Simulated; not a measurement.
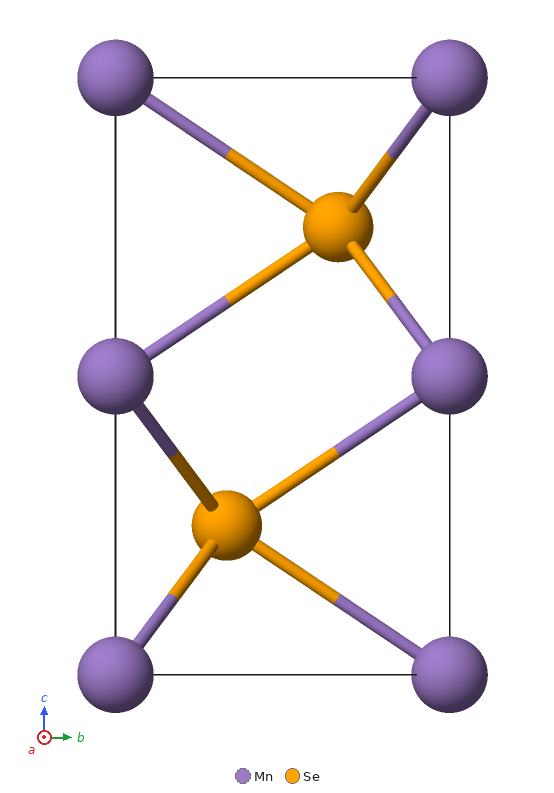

Shown here is a ball-and-stick view of the crystal, taken along the a axis. Atoms at the boundary of the conventional unit cell (the box) are drawn once for each face, edge or corner they touch.

Size of the cell: a = 3.86 Å, b = 3.86 Å, c = 5.97 Å, α = 90.00°, β = 90.00°, γ = 120.00°.

Pairs joined by sticks: Mn–Se up to 3.37 Å (cut-off distances).

The composition is MnSe.

**Which atoms are bonded to Se?**

Six Mn in a distorted trigonal prismatic arrangement at about 2.7 Å.

**What is the topology of the bonding, in broad terms?**

The bonds build a three-dimensional framework.

The structure was taken from a structure listed in the Materials Project. Earlier steps of the study may have refined or changed the cell and positions. It was the input of a calculation with the program.

The run behind this (4 atoms in its input) took 44 s (wall time) on 2 threads of AMD EPYC 9R45 (Zen 5), with a peak memory of 1.4 GiB. The host was shared, so the time is rough. The program was a development build.
